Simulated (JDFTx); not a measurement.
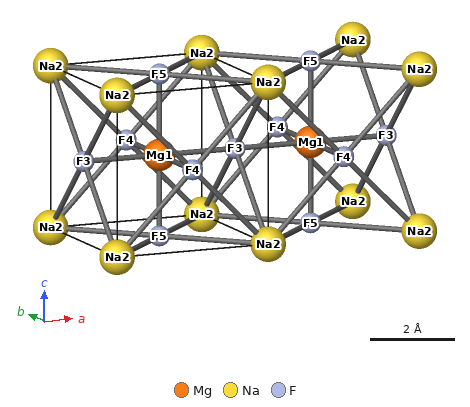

Figure 1. The input geometry (ball-and-stick view of the cell of the calculation, repeated 2 × 1 × 1, seen slightly off an axis; atoms are numbered from 1 in the order of the input).

Geometry relaxation, with input and output: NaMgF3 (part 1 of 2)

NaMgF3 (Pm-3m, 5 atoms in the cell), computed with Kohn-Sham DFT of a periodic cell, r2SCAN, SG15-PBE-1.2, no spin polarisation (JDFTx 1.7.0 (patched build)).

The structure derives from a Materials Project entry.

**The program's output**
```
*************** JDFTx 1.7.0 (patched build) ***************

Input parsed successfully to the following command list (including defaults):
[... the input with its defaults ...]

---------- Setting up symmetries ----------

Found 48 point-group symmetries of the bravais lattice
Found 48 space-group symmetries with basis
Applied RMS atom displacement 0 bohrs to make symmetries exact.

---------- Initializing the Grid ----------
R =
[        7.466            0            0  ]
[            0        7.466            0  ]
[            0            0        7.466  ]
unit cell volume = 416.164
G =
[   0.841573          0          0  ]
[          0   0.841573          0  ]
[          0          0   0.841573  ]
Minimum fftbox size, Smin = [  68  68  68  ]
Chosen fftbox size, S = [  70  70  70  ]

---------- Initializing tighter grid for wavefunction operations ----------
R =
[        7.466            0            0  ]
[            0        7.466            0  ]
[            0            0        7.466  ]
unit cell volume = 416.164
G =
[   0.841573          0          0  ]
[          0   0.841573          0  ]
[          0          0   0.841573  ]
Minimum fftbox size, Smin = [  48  48  48  ]
Chosen fftbox size, S = [  48  48  48  ]

---------- Exchange Correlation functional ----------
Initialized LibXC exchange functional 'Re-regularized SCAN exchange by Furness et al'
Initialized LibXC correlation functional 'Re-regularized SCAN correlation by Furness et al'

---------- Setting up pseudopotentials ----------
Width of ionic core gaussian charges (only for fluid interactions / plotting) set to 0

Reading pseudopotential file 'pseudo/Mg.upf':
  'Mg' pseudopotential, 'PBE' functional
  Generated using ONCVPSP code by D. R. Hamann
  10 valence electrons, 0 orbitals, 4 projectors, 602 radial grid points, with lMax = 1
  Core radius for overlap checks: 2.17 bohrs.

Reading pseudopotential file 'pseudo/Na.upf':
  'Na' pseudopotential, 'PBE' functional
  Generated using ONCVPSP code by D. R. Hamann
  9 valence electrons, 0 orbitals, 4 projectors, 602 radial grid points, with lMax = 1
  Core radius for overlap checks: 2.01 bohrs.

Reading pseudopotential file 'pseudo/F.upf':
  'F' pseudopotential, 'PBE' functional
  Generated using ONCVPSP code by D. R. Hamann
  7 valence electrons, 0 orbitals, 4 projectors, 602 radial grid points, with lMax = 1
  Core radius for overlap checks: 1.46 bohrs.

Initialized 3 species with 5 total atoms.

Folded 1 k-points by 3x3x3 to 27 k-points.

---------- Setting up k-points, bands, fillings ----------
Reduced to 4 k-points under symmetry.
Computing the number of bands and number of electrons
Calculating initial fillings.
nElectrons:  40.000000   nBands: 27   nStates: 4

----- Setting up reduced wavefunction bases (one per k-point) -----
average nbasis = 7034.630 , ideal nbasis = 7027.706

---------- Setting up ewald sum ----------
Optimum gaussian width for ewald sums = 2.277735 bohr.
Real space sum over 729 unit cells with max indices [  4  4  4  ]
Reciprocal space sum over 2197 terms with max indices [  6  6  6  ]

---------- Allocating electronic variables ----------
Initializing wave functions:  (No orbitals for LCAO)  bandwidth-limited random numbers

--------- Lattice Minimization ---------

Setting the auxilliary hamiltonian equal to the subspace hamiltonian.

-------- Electronic minimization -----------
Will mix electronic and kinetic density at each iteration.
	FillingsUpdate:  mu: +1.076509299  nElectrons: 40.000000
	FillingsUpdate:  mu: -0.836267593  nElectrons: 40.000000
SCF: Cycle:  0   F: -157.955545545299117   dF: -7.033e+01   |Residual|: 1.042e+01   |deigs|: 2.166e+00
	FillingsUpdate:  mu: -0.800000000  nElectrons: 40.000000
SCF: Cycle:  1   F: -164.351243313175132   dF: -6.396e+00   |Residual|: 1.673e+01   |deigs|: 2.711e-01
	FillingsUpdate:  mu: -1.555572263  nElectrons: 40.000000
SCF: Cycle:  2   F: -161.805864484264191   dF: +2.545e+00   |Residual|: 2.821e+01   |deigs|: 5.039e-01
	FillingsUpdate:  mu: -0.080147963  nElectrons: 40.000000
SCF: Cycle:  3   F: +182.877808172001011   dF: +3.447e+02   |Residual|: 7.122e+01   |deigs|: 3.704e+02
	FillingsUpdate:  mu: -0.150602079  nElectrons: 40.000000
SCF: Cycle:  4   F: +103.640862305107547   dF: -7.924e+01   |Residual|: 5.630e+01   |deigs|: 3.550e+02
	FillingsUpdate:  mu: -2.412284477  nElectrons: 40.000000
SCF: Cycle:  5   F: +428.233921229537486   dF: +3.246e+02   |Residual|: 9.052e+01   |deigs|: 1.427e+02
	FillingsUpdate:  mu: -160.144739810  nElectrons: 40.000000
SCF: Cycle:  6   F: +907.153931181357734   dF: +4.789e+02   |Residual|: 1.990e+02   |deigs|: 1.738e+02
	FillingsUpdate:  mu: -1.370082496  nElectrons: 40.000000
SCF: Cycle:  7   F: +637.701190705226736   dF: -2.695e+02   |Residual|: 1.512e+02   |deigs|: 1.454e+02
	FillingsUpdate:  mu: -2905.688033711  nElectrons: 40.000000
SCF: Cycle:  8   F: +1123.158907078823177   dF: +4.855e+02   |Residual|: 3.412e+02   |deigs|: 4.826e+04
	FillingsUpdate:  mu: +6.897805271  nElectrons: 40.000000
SCF: Cycle:  9   F: +189.512753363025865   dF: -9.336e+02   |Residual|: 3.410e+01   |deigs|: 4.845e+04
	FillingsUpdate:  mu: +1.150263113  nElectrons: 40.000000
SCF: Cycle: 10   F: +126.531830409279422   dF: -6.298e+01   |Residual|: 4.123e+01   |deigs|: 1.422e+01
	FillingsUpdate:  mu: +0.822621248  nElectrons: 40.000000
SCF: Cycle: 11   F: -134.235192156680199   dF: -2.608e+02   |Residual|: 9.304e+00   |deigs|: 1.591e+01
	FillingsUpdate:  mu: -0.045202032  nElectrons: 40.000000
SCF: Cycle: 12   F: -164.255686230766258   dF: -3.002e+01   |Residual|: 6.419e+00   |deigs|: 9.552e-01
	FillingsUpdate:  mu: -0.100000000  nElectrons: 40.000000
SCF: Cycle: 13   F: -166.939255892581116   dF: -2.684e+00   |Residual|: 1.032e+01   |deigs|: 1.941e-01
	FillingsUpdate:  mu: -0.100000000  nElectrons: 40.000000
SCF: Cycle: 14   F: -167.051515301693030   dF: -1.123e-01   |Residual|: 1.044e+01   |deigs|: 1.070e-01
	FillingsUpdate:  mu: -0.100000000  nElectrons: 40.000000
SCF: Cycle: 15   F: -167.268191425310732   dF: -2.167e-01   |Residual|: 9.396e+00   |deigs|: 9.150e-02
	FillingsUpdate:  mu: -0.100000000  nElectrons: 40.000000
SCF: Cycle: 16   F: -167.214604111233626   dF: +5.359e-02   |Residual|: 9.926e+00   |deigs|: 7.388e-02
	FillingsUpdate:  mu: -0.100000000  nElectrons: 40.000000
SCF: Cycle: 17   F: -167.636009929271722   dF: -4.214e-01   |Residual|: 8.155e+00   |deigs|: 4.938e-02
	FillingsUpdate:  mu: -0.100000000  nElectrons: 40.000000
SCF: Cycle: 18   F: -168.388919768445078   dF: -7.529e-01   |Residual|: 5.212e+00   |deigs|: 1.206e-01
	FillingsUpdate:  mu: -0.000000000  nElectrons: 40.000000
SCF: Cycle: 19   F: -168.998344472161563   dF: -6.094e-01   |Residual|: 2.054e+00   |deigs|: 1.795e-01
	FillingsUpdate:  mu: +0.094506320  nElectrons: 40.000000
SCF: Cycle: 20   F: -169.106222727754698   dF: -1.079e-01   |Residual|: 3.069e-01   |deigs|: 1.129e-01
	FillingsUpdate:  mu: +0.100000000  nElectrons: 40.000000
SCF: Cycle: 21   F: -169.107677147084217   dF: -1.454e-03   |Residual|: 3.830e-01   |deigs|: 1.360e-02
	FillingsUpdate:  mu: +0.100000000  nElectrons: 40.000000
SCF: Cycle: 22   F: -169.105904112862589   dF: +1.773e-03   |Residual|: 4.937e-01   |deigs|: 4.365e-03
	FillingsUpdate:  mu: +0.096240173  nElectrons: 40.000000
SCF: Cycle: 23   F: -169.109270430712115   dF: -3.366e-03   |Residual|: 1.025e-01   |deigs|: 9.284e-03
	FillingsUpdate:  mu: +0.095723882  nElectrons: 40.000000
SCF: Cycle: 24   F: -169.109480148369130   dF: -2.097e-04   |Residual|: 2.060e-02   |deigs|: 4.829e-03
	FillingsUpdate:  mu: +0.096714434  nElectrons: 40.000000
SCF: Cycle: 25   F: -169.109505989372309   dF: -2.584e-05   |Residual|: 1.125e-02   |deigs|: 2.054e-03
	FillingsUpdate:  mu: +0.097099940  nElectrons: 40.000000
SCF: Cycle: 26   F: -169.109511735260327   dF: -5.746e-06   |Residual|: 5.119e-03   |deigs|: 6.939e-04
	FillingsUpdate:  mu: +0.096998830  nElectrons: 40.000000
SCF: Cycle: 27   F: -169.109512581649881   dF: -8.464e-07   |Residual|: 1.962e-03   |deigs|: 2.425e-04
	FillingsUpdate:  mu: +0.097085607  nElectrons: 40.000000
SCF: Cycle: 28   F: -169.109512813784647   dF: -2.321e-07   |Residual|: 3.791e-04   |deigs|: 1.231e-04
	FillingsUpdate:  mu: +0.097072631  nElectrons: 40.000000
SCF: Cycle: 29   F: -169.109512839194338   dF: -2.541e-08   |Residual|: 2.812e-04   |deigs|: 1.749e-05
	FillingsUpdate:  mu: +0.097068193  nElectrons: 40.000000
SCF: Cycle: 30   F: -169.109512844204005   dF: -5.010e-09   |Residual|: 7.824e-05   |deigs|: 2.699e-05
	FillingsUpdate:  mu: +0.097067717  nElectrons: 40.000000
SCF: Cycle: 31   F: -169.109512845089967   dF: -8.860e-10   |Residual|: 2.928e-05   |deigs|: 6.003e-06
	FillingsUpdate:  mu: +0.097069381  nElectrons: 40.000000
SCF: Cycle: 32   F: -169.109512845263339   dF: -1.734e-10   |Residual|: 1.078e-05   |deigs|: 3.846e-06
SCF: Converged (|Delta E|<1.000000e-09 for 2 iters).

Setting wave functions to eigenvectors of Hamiltonian
# Lattice vectors:
R =
[        7.466            0            0  ]
[            0        7.466            0  ]
[            0            0        7.466  ]
unit cell volume = 416.164

# Strain tensor in Cartesian coordinates:
[            0            0            0  ]
[            0            0            0  ]
[            0            0            0  ]

# Stress tensor in Cartesian coordinates [Eh/a0^3]:
[  0.000111887            0            0  ]
[            0  0.000111887            0  ]
[            0            0  0.000111887  ]

# Ionic positions in lattice coordinates:
ion Mg   0.500000000000000   0.500000000000000   0.500000000000000 1
ion Na   0.000000000000000   0.000000000000000   0.000000000000000 1
ion F   0.000000000000000   0.500000000000000   0.500000000000000 1
ion F   0.500000000000000   0.000000000000000   0.500000000000000 1
ion F   0.500000000000000   0.500000000000000   0.000000000000000 1

# Forces in Cartesian coordinates:
force Mg   0.000000000000000  -0.000000000000000  -0.000000000000000 1
force Na  -0.000000000000000  -0.000000000000000  -0.000000000000000 1
force F   0.000000000000000   0.000000000000000  -0.000000000000000 1
force F   0.000000000000000  -0.000000000000000   0.000000000000000 1
force F   0.000000000000000   0.000000000000000   0.000000000000000 1

# Energy components:
   Eewald =     -100.9059298148266919
       EH =       52.3567259328219023
     Eloc =     -158.1446718472346333
      Enl =      -29.5752434433946050
      Exc =      -27.5700686508271566
       KE =       94.7296749781978633
-------------------------------------
     Etot =     -169.1095128452633389
       TS =        0.0000000000000010
-------------------------------------
        F =     -169.1095128452633389

LatticeMinimize: Iter:   0  F: -169.109512845263339  |grad|_K:  1.080e-02

-------- Electronic minimization -----------
Will mix electronic and kinetic density at each iteration.
	FillingsUpdate:  mu: +0.097069381  nElectrons: 40.000000
	FillingsUpdate:  mu: +0.099683556  nElectrons: 40.000000
SCF: Cycle:  0   F: -169.109550117204662   dF: -8.663e-05   |Residual|: 7.951e-02   |deigs|: 1.005e-05
	FillingsUpdate:  mu: +0.097776306  nElectrons: 40.000000
SCF: Cycle:  1   F: -169.109622578038483   dF: -7.246e-05   |Residual|: 2.475e-02   |deigs|: 1.481e-03
	FillingsUpdate:  mu: +0.097725432  nElectrons: 40.000000
SCF: Cycle:  2   F: -169.109626068425939   dF: -3.490e-06   |Residual|: 5.924e-03   |deigs|: 5.495e-04
	FillingsUpdate:  mu: +0.097791021  nElectrons: 40.000000
SCF: Cycle:  3   F: -169.109626398878959   dF: -3.305e-07   |Residual|: 2.005e-03   |deigs|: 1.718e-04
	FillingsUpdate:  mu: +0.097843541  nElectrons: 40.000000
SCF: Cycle:  4   F: -169.109626486494221   dF: -8.762e-08   |Residual|: 8.222e-04   |deigs|: 6.731e-05
	FillingsUpdate:  mu: +0.097820971  nElectrons: 40.000000
SCF: Cycle:  5   F: -169.109626507436644   dF: -2.094e-08   |Residual|: 2.914e-04   |deigs|: 2.595e-05
	FillingsUpdate:  mu: +0.097814633  nElectrons: 40.000000
SCF: Cycle:  6   F: -169.109626511244528   dF: -3.808e-09   |Residual|: 1.393e-04   |deigs|: 1.793e-05
	FillingsUpdate:  mu: +0.097818941  nElectrons: 40.000000
SCF: Cycle:  7   F: -169.109626511927132   dF: -6.826e-10   |Residual|: 7.693e-05   |deigs|: 5.584e-06
	FillingsUpdate:  mu: +0.097816925  nElectrons: 40.000000
SCF: Cycle:  8   F: -169.109626512068132   dF: -1.410e-10   |Residual|: 2.379e-05   |deigs|: 2.722e-06
SCF: Converged (|Delta E|<1.000000e-09 for 2 iters).

Setting wave functions to eigenvectors of Hamiltonian
LatticeMinimize: 	Wolfe criterion not satisfied: alpha: 1  (E-E0)/|gdotd0|: -0.9741  gdotd/gdotd0: 0.947961 (taking cubic step)

-------- Electronic minimization -----------
Will mix electronic and kinetic density at each iteration.
	FillingsUpdate:  mu: +0.097816925  nElectrons: 40.000000
	FillingsUpdate:  mu: +0.100000000  nElectrons: 40.000000
SCF: Cycle:  0   F: -169.109532930914185   dF: -3.506e-04   |Residual|: 1.590e-01   |deigs|: 2.007e-05
	FillingsUpdate:  mu: +0.099254355  nElectrons: 40.000000
SCF: Cycle:  1   F: -169.109822850227459   dF: -2.899e-04   |Residual|: 4.824e-02   |deigs|: 2.955e-03
	FillingsUpdate:  mu: +0.099148692  nElectrons: 40.000000
SCF: Cycle:  2   F: -169.109833796233545   dF: -1.095e-05   |Residual|: 1.254e-02   |deigs|: 1.080e-03
	FillingsUpdate:  mu: +0.099304752  nElectrons: 40.000000
SCF: Cycle:  3   F: -169.109835232012415   dF: -1.436e-06   |Residual|: 3.917e-03   |deigs|: 3.752e-04
	FillingsUpdate:  mu: +0.099351637  nElectrons: 40.000000
SCF: Cycle:  4   F: -169.109835513089735   dF: -2.811e-07   |Residual|: 1.282e-03   |deigs|: 1.375e-04
	FillingsUpdate:  mu: +0.099327912  nElectrons: 40.000000
SCF: Cycle:  5   F: -169.109835546817408   dF: -3.373e-08   |Residual|: 7.051e-04   |deigs|: 4.327e-05
	FillingsUpdate:  mu: +0.099321359  nElectrons: 40.000000
SCF: Cycle:  6   F: -169.109835562510682   dF: -1.569e-08   |Residual|: 4.014e-04   |deigs|: 4.326e-05
	FillingsUpdate:  mu: +0.099321933  nElectrons: 40.000000
SCF: Cycle:  7   F: -169.109835564518221   dF: -2.008e-09   |Residual|: 8.505e-05   |deigs|: 1.126e-05
	FillingsUpdate:  mu: +0.099318311  nElectrons: 40.000000
SCF: Cycle:  8   F: -169.109835565102173   dF: -5.840e-10   |Residual|: 8.523e-05   |deigs|: 4.144e-06
	FillingsUpdate:  mu: +0.099318873  nElectrons: 40.000000
SCF: Cycle:  9   F: -169.109835565168169   dF: -6.600e-11   |Residual|: 2.833e-05   |deigs|: 2.180e-06
SCF: Converged (|Delta E|<1.000000e-09 for 2 iters).

Setting wave functions to eigenvectors of Hamiltonian
# Lattice vectors:
R =
[       7.4473            0            0  ]
[            0       7.4473            0  ]
[            0            0       7.4473  ]
unit cell volume = 413.045

# Strain tensor in Cartesian coordinates:
[  -0.00250464            0            0  ]
[            0  -0.00250464            0  ]
[            0            0  -0.00250464  ]

# Stress tensor in Cartesian coordinates [Eh/a0^3]:
[  9.50185e-05            0            0  ]
[            0  9.50185e-05            0  ]
[            0            0  9.50185e-05  ]

# Ionic positions in lattice coordinates:
ion Mg   0.500000000000000   0.500000000000000   0.500000000000000 1
ion Na  -0.000000000000000   0.000000000000000  -0.000000000000000 1
ion F  -0.000000000000000   0.500000000000000   0.500000000000000 1
ion F   0.500000000000000   0.000000000000000   0.500000000000000 1
ion F   0.500000000000000   0.500000000000000  -0.000000000000000 1

# Forces in Cartesian coordinates:
force Mg   0.000000000000000   0.000000000000000   0.000000000000000 1
force Na   0.000000000000000   0.000000000000000   0.000000000000000 1
force F   0.000000000000000  -0.000000000000000  -0.000000000000000 1
force F  -0.000000000000000   0.000000000000000  -0.000000000000000 1
force F   0.000000000000000  -0.000000000000000   0.000000000000000 1

# Energy components:
   Eewald =     -101.1592975256755267
       EH =       52.2032338270354046
     Eloc =     -157.7488697784445435
      Enl =      -29.5807108735947395
      Exc =      -27.5757058654447924
       KE =       94.7515146509560537
-------------------------------------
     Etot =     -169.1098355651681686
       TS =        0.0000000000000010
-------------------------------------
        F =     -169.1098355651681686

LatticeMinimize: Iter:   1  F: -169.109835565168169  |grad|_K:  9.105e-03  alpha:  3.000e+00  linmin: -1.000e+00

-------- Electronic minimization -----------
Will mix electronic and kinetic density at each iteration.
	FillingsUpdate:  mu: +0.099318873  nElectrons: 40.000000
	FillingsUpdate:  mu: +0.140878834  nElectrons: 40.000000
SCF: Cycle:  0   F: -169.091508421214826   dF: -2.272e-02   |Residual|: 1.280e+00   |deigs|: 1.275e-03
	FillingsUpdate:  mu: +0.100000000  nElectrons: 40.000000
SCF: Cycle:  1   F: -169.109829801298673   dF: -1.832e-02   |Residual|: 3.876e-01   |deigs|: 2.327e-02
	FillingsUpdate:  mu: +0.100000000  nElectrons: 40.000000
[... 8 further cycles ...]
SCF: Cycle: 10   F: -169.110592044350170   dF: -3.194e-10   |Residual|: 3.364e-05   |deigs|: 4.037e-06
	FillingsUpdate:  mu: +0.100000000  nElectrons: 40.000000
SCF: Cycle: 11   F: -169.110592044398231   dF: -4.806e-11   |Residual|: 2.072e-05   |deigs|: 1.163e-06
SCF: Converged (|Delta E|<1.000000e-09 for 2 iters).

Setting wave functions to eigenvectors of Hamiltonian
# Lattice vectors:
R =
[      7.34895            0            0  ]
[            0      7.34895            0  ]
[            0            0      7.34895  ]
unit cell volume = 396.896

# Strain tensor in Cartesian coordinates:
[    -0.015678            0            0  ]
[            0    -0.015678            0  ]
[            0            0    -0.015678  ]

# Stress tensor in Cartesian coordinates [Eh/a0^3]:
[ -4.90577e-06            0            0  ]
[            0 -4.90577e-06            0  ]
[            0            0 -4.90577e-06  ]
```

Launch command: `jdftx -c 2 -i NaMgF3.in -o NaMgF3.out`.
